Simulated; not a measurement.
Geometry relaxation, with input and output: TiSe₂ (part 2 of 2)

Continued. System: TiSe₂ (3 atoms in the cell). Method: DFT PBEsol, scalar-relativistic, plane waves, PAW, no spin polarisation; cutoff 420 eV, 15×15×8 k-mesh, Gaussian smearing of 0.1 eV. The structure derives from an entry of the Crystallography Open Database.

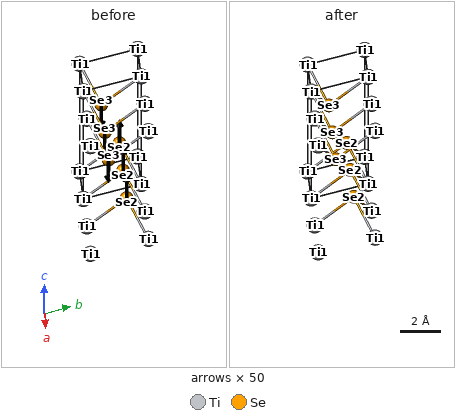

*Before (left) and after (right) the relaxation, at one scale (ball-and-stick view of the cell of the calculation, repeated 3 × 1 × 1, seen at an oblique angle). The black arrows give the displacements (without the part carried along by the change of the cell), magnified 50 times.*

The largest moves relative to the cell, 0.027 Å, are those of Se2 and Se3. Ti stays in place. The volume changes by −4.3 %, with a = b 3.536 → 3.472 Å (−1.8 %), c 6.004 → 5.960 Å (−0.7 %). Among the contacts that change: Ti1–Se2 2.553 → 2.533 Å. The space group stays P-3m1 (No. 164). After 5 geometry steps the energy has fallen by 6.7 meV per atom. Largest force component: 0.094 eV/Å at the start, 0.00045 eV/Å at the end. The pressure goes from −2.25 to −0.01 GPa. The line search rejected the trial step at point 4 (counted from 0) and went back. A last SCF at the same geometry on a re-selected plane-wave basis shifts the energy by +0.1 meV per atom. (Atoms are counted from 1 in the order of the input.)

```
basis re-selected at this cell: Δ(F+E_penalty+E_count) = +2.807e-4 eV, ΔP = +0.002 GPa vs the last step (what re-selecting the basis moved, of the pressure what is left beyond the Pulay correction that the steps carried, after the strain that the cell walked since its last selection, with what the two solves' SCF thresholds leave and, on support functions, any second-order correction that the steps lacked; it is no measure of the basis error at this ecutwfc). The dense FFT grid was sized anew with the basis: this SCF ran on 24×24×40 points, the steps before it on 24×24×45, so part of this shift can come from that change (see relax.cell in the input reference). This SCF's stress stands 2.16e-2 GPa from its target on what of the cell is left free (relax.cell.stress_tol is 5.00e-2 GPa) and its largest allowed force component is 4.50e-4 eV/Å (relax.f_tol is 5.00e-3 eV/Å): within both
SCF converged after 5 iterations
Free energy (F): -13325.743893 eV
Harris-Foulkes:  -13325.743893 eV  (|F-HF|=1.82e-12)
Internal energy: -13325.739258 eV  (E = F + TS)
E sigma→0 (E₀):  -13325.741575 eV
Entropy (-TS):   -0.004635 eV (-1.545 meV/atom)
Fermi energy:    10.183684 eV
--- Per-component energies (eV) ---
  E_band       = -899.622204
  E_kinetic    = 510.488043
  E_local      = -5623.214414  (includes V_loc(G=0)·N_el)
  E_nonlocal   = -1177.437546
  E_hartree    = 2721.662220
  E_xc         = -304.862342
  E_vxc        = -319.666532  (∫ρ·V_xc dr)
  E_paw        = -4757.128600  (= ΣΔE_a)
  E_vpaw       = 266.884967  (= ΣTr[D̂ρ^β])
  E_aug_tail   = -0.001071  (compensation charges beyond the density's cutoff)
  E_ewald      = -4697.401833
  E_core_change = 2.156285  (= ΣΔE_core)
  E_smearing   = -0.004635  (= −TS)
  E_closure    = 0.000000  (closes the sum)
  Σ components = -13325.743893   (vs F -13325.743893, Δ=0.00e0)
--- Forces (eV/Å), atoms counted from 1 ---
  atom   1  Ti     0.00000000    -0.00000000     0.00000000
  atom   2  Se     0.00000000     0.00000000     0.00045041
  atom   3  Se     0.00000000    -0.00000000    -0.00045041
  max |Σ_I F_I| component: 3.47e-18 eV/Å
--- Stress (GPa, compression-positive) ---
        0.000325       0.000000       0.000000
        0.000000       0.000325      -0.000000
        0.000000      -0.000000      -0.021643
  P = ⅓ Tr σ = -0.0070 GPa (-0.070 kbar)
--- Band table (eV; the first three rows and the last of 192) ---
  k-point 0: bands = ["-47.0278", "-37.1900", "-37.1900", "-37.1900", "-37.1900", "-37.1806", "-37.1806", "-37.1799", "-37.1799", "-37.1750", "-37.1744", "-23.3773", "-23.3535", "-23.3535", "-3.9847", "-2.4588", "4.5581", "7.9692", "7.9692", "10.4134", "10.7134", "10.7134", "10.7560", "10.8455", "10.8455", "13.6378", "13.6378"]
  k-point 1: bands = ["-47.0278", "-37.1902", "-37.1902", "-37.1898", "-37.1898", "-37.1806", "-37.1806", "-37.1800", "-37.1800", "-37.1750", "-37.1745", "-23.3774", "-23.3535", "-23.3535", "-3.9429", "-2.5331", "4.7196", "7.9780", "7.9780", "9.8169", "10.7095", "10.7095", "10.8070", "10.8070", "11.0871", "13.6944", "13.6944"]
  k-point 2: bands = ["-47.0278", "-37.1903", "-37.1903", "-37.1897", "-37.1897", "-37.1805", "-37.1805", "-37.1800", "-37.1800", "-37.1749", "-37.1745", "-23.3774", "-23.3535", "-23.3535", "-3.8224", "-2.7293", "5.1730", "7.9999", "7.9999", "8.9047", "10.6921", "10.6921", "10.7260", "10.7260", "11.3251", "13.8291", "13.8291"]
  k-point 191: bands = ["-47.0172", "-37.1896", "-37.1889", "-37.1889", "-37.1879", "-37.1807", "-37.1807", "-37.1805", "-37.1799", "-37.1734", "-37.1734", "-23.4305", "-23.4305", "-23.3481", "-2.0399", "-2.0399", "5.7408", "5.7408", "6.2974", "6.8631", "8.0623", "8.0623", "11.4535", "11.4889", "11.4889", "13.8152", "13.8152"]
--- Relaxed structure (6 steps of the walk, 5 accepted, 1 SCFs on fresh bases) ---
  F+E_penalty+E_count = -13325.74389277 eV   max|allowed force component| = 4.504e-4 eV/Å   (the final SCF, on the basis selected at the relaxed cell)
  cell:  # Å, volume = 62.2358 Å³
    - [3.472285593915802, 1.4791112351448727e-32, -1.1456252260272311e-17]
    - [-1.736142796957901, 3.007087533525822, 2.864063065068069e-18]
    - [-1.945230163192031e-17, -5.615395791773505e-18, 5.9604477887724565]
  atoms:
    - { symbol: Ti, position: [-2.5825912009598103e-34, 3.773539044668629e-34, 7.644552293230017e-19] }
    - { symbol: Se, position: [0.33333333333333326, 0.6666666666666665, 0.25970821657857657] }
    - { symbol: Se, position: [0.6666666666666665, 0.33333333333333326, 0.7402917834214233] }
```

Trajectory as extended XYZ (Å, eV, eV/Å), 7 frames, from step=1 to step=7
```
3
Lattice="3.5360 0.0000 0.0000 -1.7680 3.0623 0.0000 0.0000 0.0000 6.0040" Properties=species:S:1:pos:R:3:forces:R:3 step=1 energy=-13325.72400 pressure_GPa=-2.25
Ti    0.0000    0.0000    0.0000    0.0000   0.0000   0.0000
Se    0.0000    2.0415    1.5322    0.0000   0.0000  -0.0940
Se    1.7680    1.0208    4.4718    0.0000   0.0000   0.0940
3
Lattice="3.4275 0.0000 0.0000 -1.7137 2.9683 0.0000 0.0000 0.0000 5.9265" Properties=species:S:1:pos:R:3:forces:R:3 step=2 energy=-13325.73157 pressure_GPa=0.76
Ti    0.0000    0.0000    0.0000    0.0000   0.0000   0.0000
Se    0.0000    1.9788    1.5784    0.0000   0.0000  -0.1723
Se    1.7137    0.9894    4.3481    0.0000   0.0000   0.1723
3
Lattice="3.4741 0.0000 0.0000 -1.7370 3.0086 0.0000 0.0000 0.0000 5.9827" Properties=species:S:1:pos:R:3:forces:R:3 step=3 energy=-13325.74394 pressure_GPa=-0.06
Ti    0.0000    0.0000    0.0000    0.0000   0.0000   0.0000
Se    0.0000    2.0058    1.5466    0.0000   0.0000   0.0165
Se    1.7370    1.0029    4.4360    0.0000   0.0000  -0.0165
3
Lattice="3.4723 0.0000 0.0000 -1.7362 3.0071 0.0000 0.0000 0.0000 5.9644" Properties=species:S:1:pos:R:3:forces:R:3 step=4 energy=-13325.74416 pressure_GPa=-0.04
Ti    0.0000    0.0000    0.0000    0.0000   0.0000   0.0000
Se    0.0000    2.0048    1.5485    0.0000   0.0000  -0.0038
Se    1.7362    1.0024    4.4160    0.0000   0.0000   0.0038
3
Lattice="3.4725 0.0000 0.0000 -1.7362 3.0073 0.0000 0.0000 0.0000 5.9563" Properties=species:S:1:pos:R:3:forces:R:3 step=5 energy=-13325.74415 pressure_GPa=0.09 accepted=F
Ti    0.0000    0.0000    0.0000    0.0000   0.0000   0.0000
Se    0.0000    2.0048    1.5460    0.0000   0.0000   0.0200
Se    1.7362    1.0024    4.4103    0.0000   0.0000  -0.0200
3
Lattice="3.4723 0.0000 0.0000 -1.7361 3.0071 0.0000 0.0000 0.0000 5.9604" Properties=species:S:1:pos:R:3:forces:R:3 step=6 energy=-13325.74417 pressure_GPa=-0.01
Ti    0.0000    0.0000    0.0000    0.0000   0.0000   0.0000
Se    0.0000    2.0047    1.5480    0.0000   0.0000   0.0004
Se    1.7361    1.0024    4.4125    0.0000   0.0000  -0.0004
3
Lattice="3.4723 0.0000 0.0000 -1.7361 3.0071 0.0000 0.0000 0.0000 5.9604" Properties=species:S:1:pos:R:3:forces:R:3 step=7 energy=-13325.74389 pressure_GPa=-0.01
Ti    0.0000    0.0000    0.0000    0.0000   0.0000   0.0000
Se    0.0000    2.0047    1.5480    0.0000   0.0000   0.0004
Se    1.7361    1.0024    4.4125    0.0000   0.0000  -0.0004
```

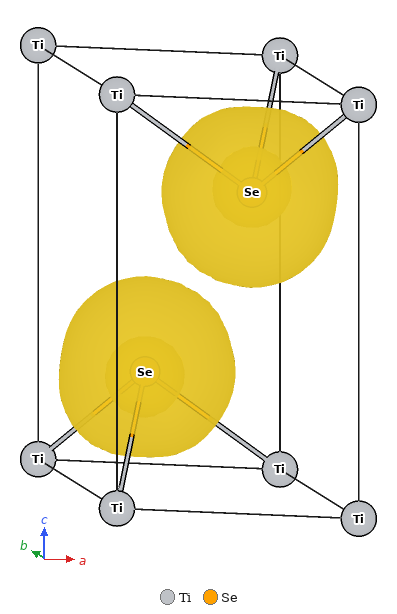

*Isosurface of the electron localisation function at 0.65 (yellow), seen slightly off an axis. Core shells and regions of very low density are left out. Sticks mark near contacts. The outline is the cell set on symmetry axes.*

Along the contacts the grid gives the following. Ti–Se (2.53 Å): the ELF is about 0.55 at the midpoint; no shared pair; the contact is polar. The plotted fields are those of the smooth pseudo-waves, so they aren't physical inside the PAW spheres.

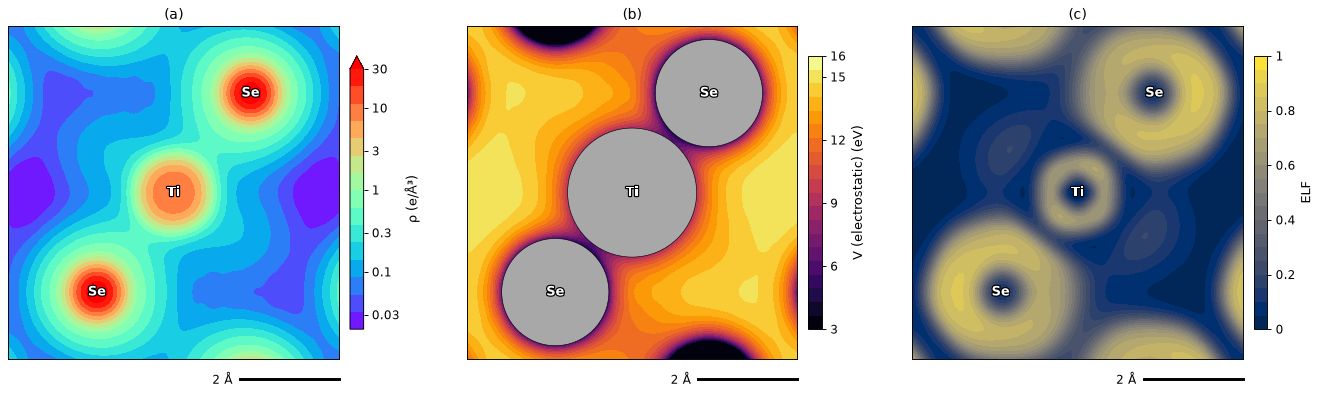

*(a) valence charge density (pseudo); (b) electrostatic potential (local pseudopotential plus Hartree) felt by an electron; (c) electron localisation function on the (110) plane of the conventional cell. Grey discs, where drawn, cover atomic cores.*

The section cuts through Ti and Se sites. Ti–Se (2.53 Å): ρ at the midpoint is about 0.43 e/Å³; the ELF is about 0.55 at the midpoint; no shared pair; the contact is polar. Away from the nuclei the density in this plane falls to 0.02 e/Å³ at its lowest. The strong features right at Ti lie inside the PAW spheres (semicore, d or f shells) and say nothing about bonding. Outside the cores the potential energy rises away from the atoms and is highest about 2.4 Å from the nearest atoms; outside the discs it spans about 11 eV, and its zero is arbitrary.

This output came from the following input.

Input
```yaml
crystal:
  lattice:
    - [3.536, 0.0, 0.0]
    - [-1.768, 3.0622658278, 0.0]
    - [0.0, 0.0, 6.004]
  atoms:
    - { symbol: Ti, position: [0.0, 0.0, 0.0] }
    - { symbol: Se, position: [0.3333333333, 0.6666666667, 0.2552] }
    - { symbol: Se, position: [0.6666666667, 0.3333333333, 0.7448] }
basis:
  ecutwfc: 420
kpoints:
  mp_grid: { grid: [15, 15, 8] }
hamiltonian:
  xc: pbesol
scf:
  occupations: { method: gaussian, width: 0.1 }
output:
  forces: true
  stress: true
  eigenvalues: true
  write_density: true
  write_potential: true
  elf: true
  volumetric_format: npy
relax:
  adjacent_minimum: "off"
  f_tol: 0.005
  max_steps: 80
  cell: { stress_tol: 0.05 }
```

Launched with:
```bash
dft run input.yaml --threads 1 --pin off --max-ram 2560MiB --backend cpu --events-out ev --progress --plain --runs-dir out
```

Summary

| quantity | value |
| --- | --- |
| outcome | converged |
| space group (tolerance 0.01 Å) | P-3m1 (164) |
| electrons treated | 44 |
| free energy | −13325.7439 eV |
| Fermi energy | 10.184 eV |
| gap on the k-point mesh | none (metallic) |
| pressure | −0.01 GPa |
| final volume | 62.24 Å³ |
| largest force (length of the vector) at the end | under 0.001 eV/Å |
| final cell | a = 3.472 Å, b = 3.472 Å, c = 5.960 Å, α = 90.00°, β = 90.00°, γ = 120.00° |
| hardware | 1 thread of Intel Xeon @ 2.70GHz, 189 GiB of memory available, shared host |
| wall time | 2.2 min |
| peak memory | 0.6 GiB |
